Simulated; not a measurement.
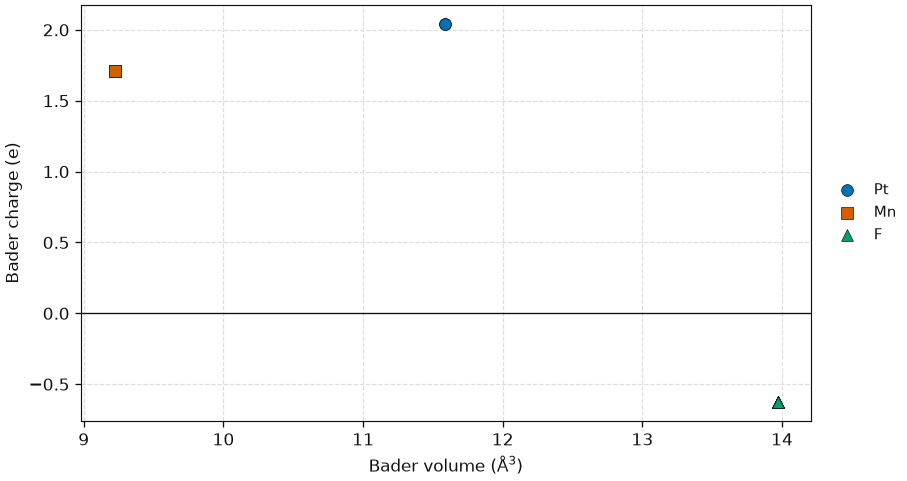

Bader charges of the atoms (positive: electrons lost), against the volumes of their basins.

System: MnPtF6, space group R-3, 16 atoms in the cell, a database entry, rescaled.

```cif
data_structure
_symmetry_space_group_name_H-M 'R-3:H'
_symmetry_Int_Tables_number 148
_cell_length_a 5.0697
_cell_length_b 5.0697
_cell_length_c 14.1733
_cell_angle_alpha 90.000
_cell_angle_beta 90.000
_cell_angle_gamma 120.000
_cell_volume 315.48
loop_
_atom_site_label
_atom_site_type_symbol
_atom_site_symmetry_multiplicity
_atom_site_Wyckoff_symbol
_atom_site_fract_x
_atom_site_fract_y
_atom_site_fract_z
_atom_site_occupancy
F1 F 18 f 0.27100 0.95200 0.08000 1
Pt1 Pt 3 a 0.00000 0.00000 0.00000 1
Mn1 Mn 3 b 0.33333 0.66667 0.16667 1
```

Method: DFT with PBE, PAW plane waves, U = 5.55 eV, J = 0.73 eV on Mn d, spin-polarised, 3×4×4 k mesh, 420 eV cutoff, Fermi-Dirac smearing of 0.015 eV.

Question: What are the charges by element?

Answer: The Bader charges are Pt +2.04 e, Mn +1.71 e and F −0.63 e. Summed over the cell, Pt gives up most (4.1 e) and F takes most (7.5 e).

Question: Which atoms take the most room?

Answer: F has the largest basins, 14.0 Å³ on average, and Mn the smallest, 9.2 Å³.

The atoms aren't at rest in this cell (largest force 1.4 eV/Å), so the relaxed material can differ. The cell is at 17 GPa in this functional. Spin-orbit coupling is left out, which matters for Pt.

Timing: the run behind this (16 atoms in its input) took 2.7 min (wall time) on 2 threads (processor not recorded). The program was a development build.
